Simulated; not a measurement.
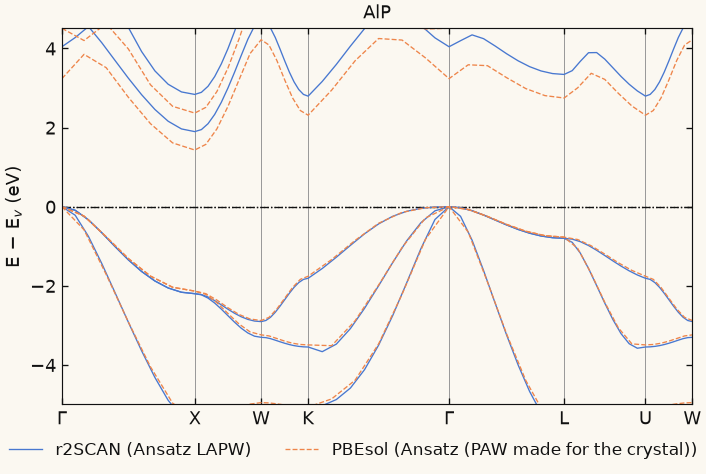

Band structures of zincblende AlP, space group F-43m (No. 216), 2 atoms in the primitive cell (cubic a = 5.451 Å), by two methods on the same cell. Each is counted from its own valence-band top.

Q: What changes from one method to the other?

A: r2SCAN (LAPW) gives a gap of 1.90 eV along the path and PBEsol (unnamed code (PAW made for the crystal)) gives a gap of 1.43 eV along the path.

Settings. r2SCAN (LAPW): all-electron LAPW, no spin polarisation, no spin-orbit coupling, 8×8×8 k mesh, Fermi-Dirac smearing of 0.05 eV. PBEsol (unnamed code (PAW made for the crystal)): PBEsol, PAW data sets made for the crystal, no spin polarisation, no spin-orbit coupling, 8×8×8 k mesh, Fermi-Dirac smearing of 0.05 eV.

Bands are joined in order of energy. The two runs differ in basis as well. LDA, GGA and most meta-GGA functionals understate gaps.

Of two timed runs behind this (inputs of 2 atoms), the shorter needed 4.1 s of wall time and the longer 11 s, on one thread of Arm Neoverse V1 or Intel Xeon 6975P-C (Granite Rapids). The hosts were shared, and the program was a development build.
